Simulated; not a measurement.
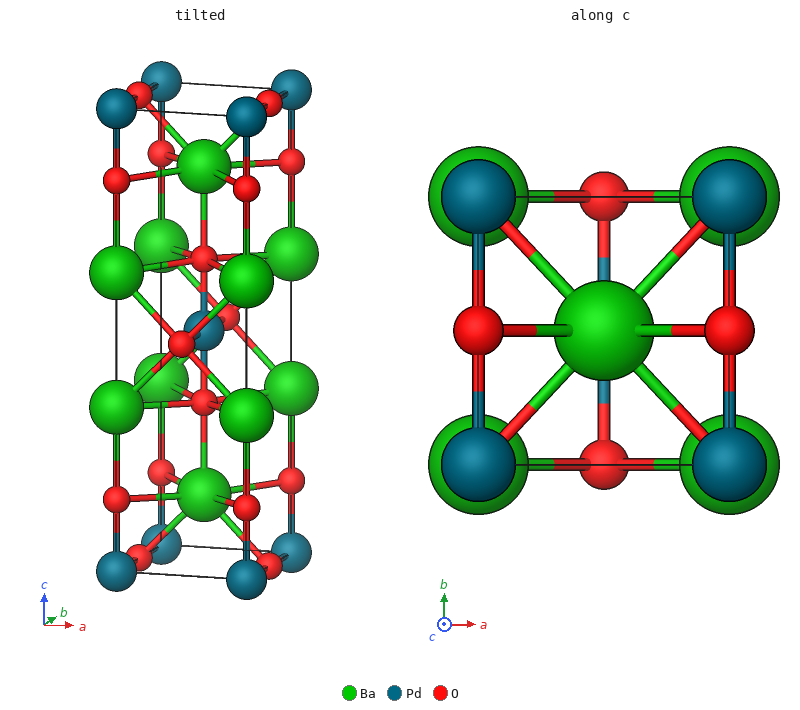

The figure gives a ball-and-stick picture of the atoms, viewed slightly off an axis and along the c axis. Lines trace the edges of the conventional unit cell. Cell: a = 3.87 Å, b = 4.13 Å, c = 13.37 Å, α = 90.00°, β = 90.00°, γ = 90.00°.

Its origin is a structure as deposited in the Crystallography Open Database. Earlier steps of the study may have refined or changed the cell and positions. It went into a calculation with the program.

### In words:

The structure is one of Ba2PdO3. The lattice is body-centred orthorhombic and the space group Immm (No. 71). In the cell are 4 Ba, 2 Pd, 6 O, which makes 2 formula units. About every Ba there are seven O at about 2.7 to 2.8 Å. The neighbours of Pd are four O in a square planar arrangement at about 2.1 Å. O takes two kinds of site: 2d with four Ba and two Pd in a distorted octahedral arrangement (about 2.7 Å to Ba, 2.1 Å to Pd); 4i with five Ba and one Pd in a distorted octahedral arrangement (about 2.7 to 2.8 Å to Ba, 2.1 Å to Pd). With all bonds counted the structure is a three-dimensional framework. Leaving out the bonds to Ba, what remains is PdO3 chains along [010].

Level of theory and settings: DFT PBE, scalar-relativistic, plane waves, PAW, an energy cutoff of 420 eV, k-points about 0.19 Å⁻¹ apart, Gaussian smearing of 0.1 eV, no spin polarisation.

### Is the electronic structure metallic or gapped?

No gap: in this calculation bands cross the Fermi level.

### Give the Bader charge of each element.

Ba +1.47 e; Pd +0.65 e; O -1.23 to -1.14 e.

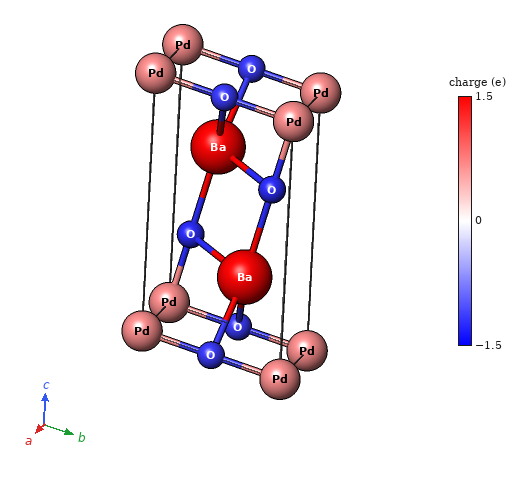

The atoms coloured by those charges. The run's cell of 6 atoms is drawn in a reduced setting, so axes and origin can differ from the first picture.

### Is this the optimised geometry for these settings?

Yes. All forces vanish to within 0.01 eV/Å. The pressure is 0.0 GPa, close to zero.

The PBE single point behind this (6 atoms in its input) needed 4 min on one thread (processor not recorded). The program was a development build.
